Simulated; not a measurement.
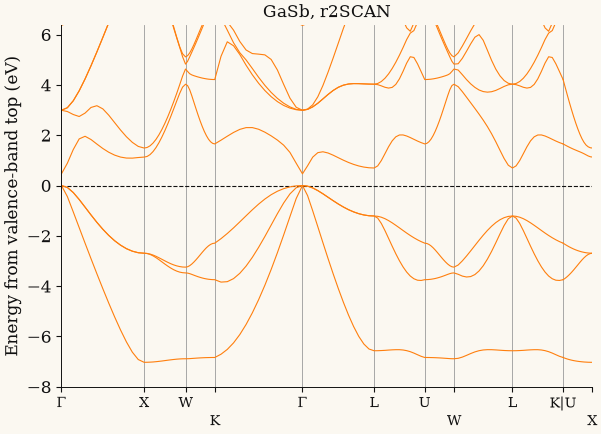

Band structure. Energies are counted from the top of the valence band.

The material is zincblende GaSb, space group F-43m, 2 atoms in the primitive cell; cubic a = 6.118 Å.

r2SCAN, built-in PAW, no spin polarisation, no spin-orbit coupling, 8×8×8 k mesh, 500 eV cutoff, Fermi-Dirac smearing of 0.05 eV.

> Read off the fundamental gap and say whether it is direct.

The material is gapped. The gap along this path is 0.46 eV and direct: both edges lie at Γ.

> What are the direct gaps at Γ, W and L?

The direct gaps are 0.46 eV at Γ, 7.27 eV at W and 1.91 eV at L.

Spin-orbit coupling is left out, which matters for Sb. The PAW data sets were made with another functional. LDA, GGA and most meta-GGA functionals understate gaps.

Run time: the r2SCAN band structure behind this (2 atoms in its input) needed 11 s of wall time on 2 threads of AMD EPYC 7R43 (Zen 3), with a peak memory of 0.55 GiB. The host was shared with other jobs. The program was a development build.
